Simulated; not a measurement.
# Energy of PbS along an even scaling of the cell

System: PbS (Fm-3m, 2 atoms in the cell).
Method: Kohn-Sham DFT of a periodic cell, PBE, built-in PAW small core, spin-polarised.

The 5 runs differ only in the geometry, by an even scaling of the cell at fixed fractional positions. The structure derives from an entry of the Crystallography Open Database.

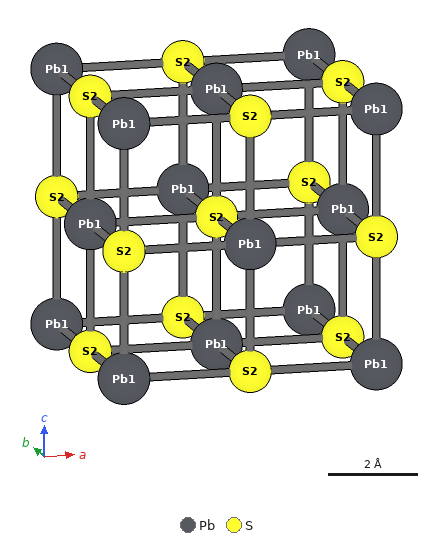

Figure 1. The structure of run 3 (ball-and-stick view of the cell 4 times as large as that of the calculation, set on its symmetry axes, seen slightly off an axis; atoms are numbered from 1 in the order of the input).

**Input of run 3**
```yaml
crystal:
  lattice:
    - [0.0, 2.96575, 2.96575]
    - [2.96575, 0.0, 2.96575]
    - [2.96575, 2.96575, 0.0]
  atoms:
    - { symbol: Pb, position: [0.0, 0.0, 0.0], spin: 0.5 }
    - { symbol: S, position: [0.5, 0.5, 0.5] }
hamiltonian:
  xc: pbe
  pseudopotentials: { kind: paw, core: small }
magnetization:
  spin_polarized: true
kpoints:
  mp_grid: { grid: [8, 8, 8] }
scf:
  occupations: { method: gaussian, width: 0.02 }
output:
  forces: true
  stress: true
  eigenvalues: true
```

Command:
```bash
dft run input.yaml --threads 1 --pin off --max-ram 2560MiB --backend cpu --events-out ev --progress --plain --runs-dir out
```

Lattice vectors (Å) and fractional positions of run 3:
```
   0.000000    2.965750    2.965750
   2.965750    0.000000    2.965750
   2.965750    2.965750    0.000000
Pb  0.000000  0.000000  0.000000
S   0.500000  0.500000  0.500000
```

Run 2 differs from it as follows:
```diff
-    - [0.0, 2.96575, 2.96575]
-    - [2.96575, 0.0, 2.96575]
-    - [2.96575, 2.96575, 0.0]
+    - [0.0, 2.9256673838, 2.9256673838]
+    - [2.9256673838, 0.0, 2.9256673838]
+    - [2.9256673838, 2.9256673838, 0.0]
```

**Results, with one run withheld**

```csv
run,volume per atom (Å³),"free energy per atom, from the lowest run given (meV)",pressure (GPa),gap on the mesh (eV)
1,24.521,47.38,6.61,0.11
2,25.042,?,?,?
3,26.086,5.30,2.23,0.36
4,26.607,0.00,1.05,0.43
5,27.651,0.04,−0.99,0.55
```

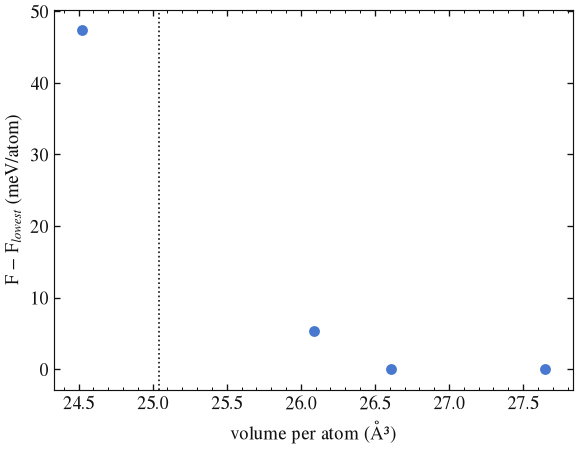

Figure 2. Free energy per atom of the runs given; the dotted line marks run 2.

Estimate the energy of run 2 from the others.

A quadratic polynomial in V^(−2/3) (the Birch–Murnaghan form), fitted to the 4 runs given, misses them by at most 0.01 meV per atom. With x = V^(−2/3) − 0.11343 Å⁻², it reads F = 4.1095 + 4378.1 x + 8.3025e+05 x² (meV per atom). At run 2 it gives 28.59 meV per atom, and the run itself gives 28.52. The slope of the fit gives a pressure −dF/dV of 4.99 GPa there, and the run prints 5.00 GPa. The fit has its minimum at 27.116 Å³ per atom, where V d²F/dV² gives 53.5 GPa: the bulk modulus at this level, since symmetry fixes the shape and the positions. The gap on the mesh goes, without turning, from 0.11 eV in run 1 to 0.55 eV in run 5; run 2 has 0.20 eV. These are gaps of this functional on this mesh, which can miss the band edges; they aren't the measured gap.

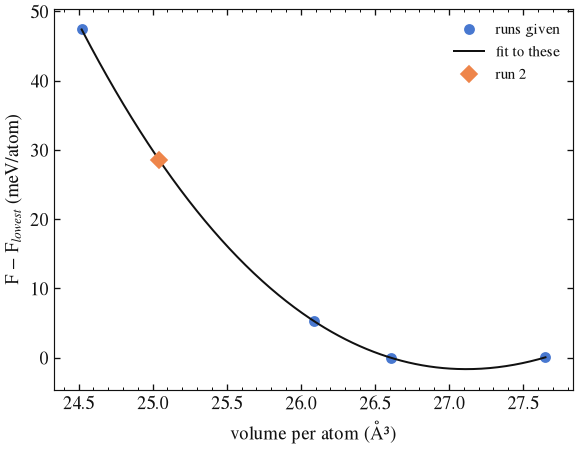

Figure 3. The fit and the withheld run.

**Output, shortened to warnings, some set-up lines, iterations and results (run 2)**
```
Warning: of Pb the run reads no dataset of the core that `hamiltonian.pseudopotentials.core` asks for: this build lists none beside the file that it uses, or the input names that file
WARN: the starting moments were not kept: the SCF closed with an absolute magnetisation of 2.4e-6 μB, where they sum to 0.5 μB in size (1 site). That is at most 0.1 of that sum. Measured as dr2_m measures the in/out step, that magnetisation stands 7.0e-13 eV from none, at or under the dr2_threshold of 1.0e-7 eV: it is no larger than a step whose dr2_m would equal this threshold. The system may …
Basis set: ecut = 420 eV, 941 PW (Γ), exchange–correlation on 60×60×60 points (8 copies of the dense FFT grid, shifted against one another)
Symmetry: 48 space group operations
k-points: 29 of 512
Initial density: superposition of atomic densities (chi_scale 0.1, normalization cell)
[...]
SCF iter   1: F=—  HF=-12809.942552 eV  |F-HF|=—  |Δ(HF+E_count)|=         —  Δρ=2.67e-2 (↑2.67e-2 ↓2.16e-2)  dr2=1.60e0  dr2_m=1.06e-1  M=0.000 μB ∫|m|=0.026 μB  β_m=0.30  …
SCF iter   2: F=—  HF=-12809.509921 eV  |F-HF|=—  |Δ(HF+E_count)|=   4.33e-1  Δρ=1.30e-2 (↑1.30e-2 ↓1.20e-2)  dr2=1.17e-1  dr2_m=5.25e-2  M=0.000 μB ∫|m|=0.024 μB  β_m=0.30  …
SCF iter   3: F=—  HF=-12809.501633 eV  |F-HF|=—  |Δ(HF+E_count)|=   8.29e-3  Δρ=8.65e-3 (↑8.34e-3 ↓8.65e-3)  dr2=2.22e-2  dr2_m=2.60e-2  M=0.000 μB ∫|m|=0.019 μB  β_m=0.30  …
SCF iter   4: F=—  HF=-12809.507581 eV  |F-HF|=—  |Δ(HF+E_count)|=   5.95e-3  Δρ=5.64e-3 (↑5.64e-3 ↓5.01e-3)  dr2=4.11e-4  dr2_m=1.29e-2  M=0.000 μB ∫|m|=0.015 μB  β_m=0.30  …
SCF iter   5: F=—  HF=-12809.509405 eV  |F-HF|=—  |Δ(HF+E_count)|=   1.82e-3  Δρ=3.89e-3 (↑3.89e-3 ↓3.61e-3)  dr2=9.78e-5  dr2_m=6.42e-3  M=0.000 μB ∫|m|=0.011 μB  β_m=0.30  …
SCF iter   6: F=—  HF=-12809.510302 eV  |F-HF|=—  |Δ(HF+E_count)|=   8.98e-4  Δρ=2.72e-3 (↑2.72e-3 ↓2.57e-3)  dr2=3.90e-5  dr2_m=3.19e-3  M=0.000 μB ∫|m|=0.009 μB  β_m=0.65  …
SCF iter   7: F=—  HF=-12809.511226 eV  |F-HF|=—  |Δ(HF+E_count)|=   9.23e-4  Δρ=7.33e-5 (↑6.32e-5 ↓7.33e-5)  dr2=1.16e-6  dr2_m=1.90e-6  M=0.000 μB ∫|m|=0.002 μB  β_m=0.64  …
SCF iter   8: F=—  HF=-12809.511228 eV  |F-HF|=—  |Δ(HF+E_count)|=   2.11e-6  Δρ=3.64e-5 (↑3.41e-5 ↓3.64e-5)  dr2=5.66e-8  dr2_m=5.54e-7  M=0.000 μB ∫|m|=0.001 μB  β_m=0.78  …
SCF iter   9: F=—  HF=-12809.511229 eV  |F-HF|=—  |Δ(HF+E_count)|=   8.82e-7  Δρ=1.89e-5 (↑1.89e-5 ↓1.49e-5)  dr2=1.66e-7  dr2_m=1.07e-7  M=0.000 μB ∫|m|=0.000 μB  β_m=0.79  …
SCF iter  10: F=—  HF=-12809.511229 eV  |F-HF|=—  |Δ(HF+E_count)|=   1.52e-7  Δρ=9.58e-6 (↑1.74e-6 ↓9.58e-6)  dr2=9.64e-8  dr2_m=8.59e-9  M=0.000 μB ∫|m|=0.000 μB  β_m=0.60  …
SCF iter  11: F=—  HF=-12809.511229 eV  |F-HF|=—  |Δ(HF+E_count)|=   1.42e-8  Δρ=1.25e-6 (↑6.36e-7 ↓1.25e-6)  dr2=8.38e-10  dr2_m=3.37e-10  M=0.000 μB ∫|m|=0.000 μB  β_m=0.80 …
SCF iter  12: F=-12809.511229 eV  HF=-12809.511229 eV  |F-HF|=3.64e-12  |Δ(HF+E_count)|=  7.44e-10  Δρ=1.14e-7 (↑7.62e-8 ↓1.14e-7)  dr2=4.93e-12  dr2_m=3.74e-12  M=0.000 μB …
SCF 1 converged in 12 iterations: F = -12809.511229 eV  dr2 = 4.93e-12
WARN: the starting moments were not kept: the SCF closed with an absolute magnetisation of 2.4e-6 μB, where they sum to 0.5 μB in size (1 site). That is at most 0.1 of that sum. Measured as dr2_m measures the in/out step, that magnetisation stands 7.0e-13 eV from none, at or under the dr2_threshold …
SCF converged after 12 iterations
Magnetization: 0.0000 μB (10.0000 up, 10.0000 down)
Absolute magnetization: 0.0000 μB (∫|ρ↑−ρ↓|, with the PAW one-centre terms)
Spin contamination: 0.0000 ħ² per cell (⟨S²⟩ above its minimum at these occupations)
Per-site moments (μB) at R_I (Å): [(6.935141413177849e-8, 1.2068377958175), (-1.0694614475233902e-6, 1.2068377958175)]
Free energy (F): -12809.511229 eV
Harris-Foulkes:  -12809.511229 eV  (|F-HF|=3.64e-12)
Internal energy: -12809.511229 eV  (E = F + TS)
E sigma→0 (E₀):  -12809.511229 eV
Fermi energy:    9.264871 eV
--- Per-component energies (eV) ---
  E_band       = -44.841456
  E_kinetic    = 395.079792
  E_local      = -1191.295646  (includes V_loc(G=0)·N_el)
  E_nonlocal   = 378.656086
  E_hartree    = 464.788960
  E_xc         = -319.164096
  E_vxc        = -221.346857  (∫ρ·V_xc dr)
  E_paw        = -11003.486486  (= ΣΔE_a)
  E_vpaw       = -335.512794  (= ΣTr[D̂ρ^β])
[...]
```

Notes on the run: starting moments were lost or changed. Spin–orbit coupling is left out, which matters for Pb.

Time and hardware: 5 timed runs behind this (PBE single point; inputs of 2 atoms) took 2.9 to 3.2 s of wall time each (median 3 s), on one thread of Arm Neoverse V2. The hosts were shared, so the times are rough. The program was a development build.
